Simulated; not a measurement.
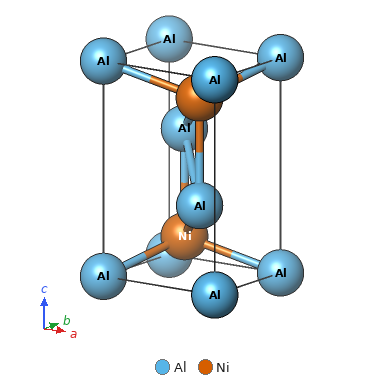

System: Al₃Ni₂, space group P-3m1 (No. 164). The picture shows the cell.

Starting cell:
```xyz
5
Lattice="4.0427 0.0000 0.0000 -2.0214 3.5011 0.0000 0.0000 0.0000 4.9054" Properties=species:S:1:pos:R:3 pbc="T T T"
Al    0.0000    0.0000    0.0000
Al    0.0000    2.3341    3.1768
Al    2.0214    1.1670    1.7286
Ni    0.0000    2.3341    0.7191
Ni    2.0214    1.1670    4.1863
```

How it was computed, with an electronic-structure code: energy, stress and cell of a relaxed crystal along a series of strains, atoms and what the cell freedom names relaxed within the symmetry; plane waves with PAW datasets, Γ-centred k mesh; energies extrapolated to zero smearing. Level: PBE, no spin polarisation.

- wave cutoff: 420 eV
- k mesh: 12×12×8
- occupations: Gaussian
- smearing width: 0.1 eV
- strain kind: isotropic
- cell freedom: cell held, all vectors scaled

Describe the result: the energy change against strain. The strain takes the values −3, −2, −1, 0, 1, 2, 3 %.

The energy rises on both sides of the starting structure, which is therefore a minimum along this path. The energy change is 51.52 meV/atom at strain −3 % and 42.00 meV/atom at 3 %; the lowest computed point is at strain 0 % (0.00 meV/atom), in a single well. The solid is metallic at every point.

| strain (%) | energy change (meV/atom) |
| --- | --- |
| −3 | 51.52 |
| −2 | 22.15 |
| −1 | 5.37 |
| 0 | 0.00 |
| 1 | 4.97 |
| 2 | 19.27 |
| 3 | 42.00 |

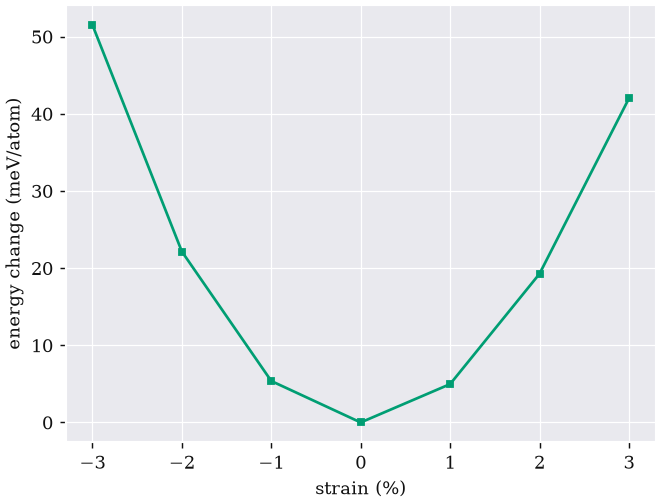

Limits of the calculation: no spin polarisation, a magnetic state may lie lower.

Wall times with 5 atoms in the input: PBE single point, 6.4 s; PBE relaxation (6 runs), 18 to 26 s each. They ran on one thread of Intel Xeon 6975P-C (Granite Rapids). Launch command: `dft run input.yaml --threads 1 --pin off --max-ram 2560MiB --backend cpu --events-out ev --progress --plain --runs-dir out`. Each time covers all that its run computed. The hosts were shared with other jobs. The program was a development build.
